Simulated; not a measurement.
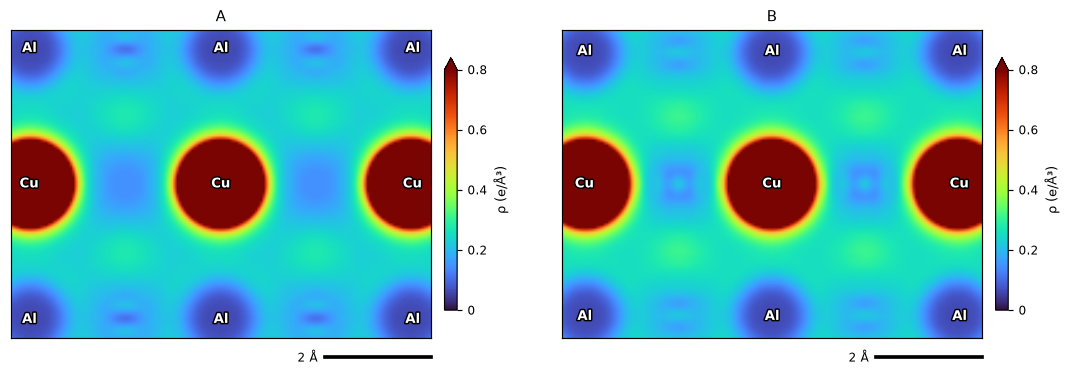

AlCu3. The valence pseudo-density of two cells that differ in size, on the (101) plane of each (indices in the axes of the calculation cell), at one length scale and on one colour scale: A has 12.0 Å³ an atom and B 11.3.

The calculation used DFT PBEsol, scalar-relativistic, plane waves, PAW.

Core electrons are frozen (PAW), and the valence fields are smoothed inside the atomic spheres.

What does the compression do to the bonding and the properties?

Answer. From the larger cell to the smaller, the shortest Al–Cu contact goes from 2.57 to 2.52 Å, and the density at its midpoint from 0.27 to 0.29 e/Å³; the pressure goes from −0.7 to 11 GPa.

Time and hardware: of two timed runs behind this (PBEsol single point), the shorter needed 9.3 s of wall time and the longer 12 s, on one thread of Arm Neoverse V2. Shared hosts; development build.
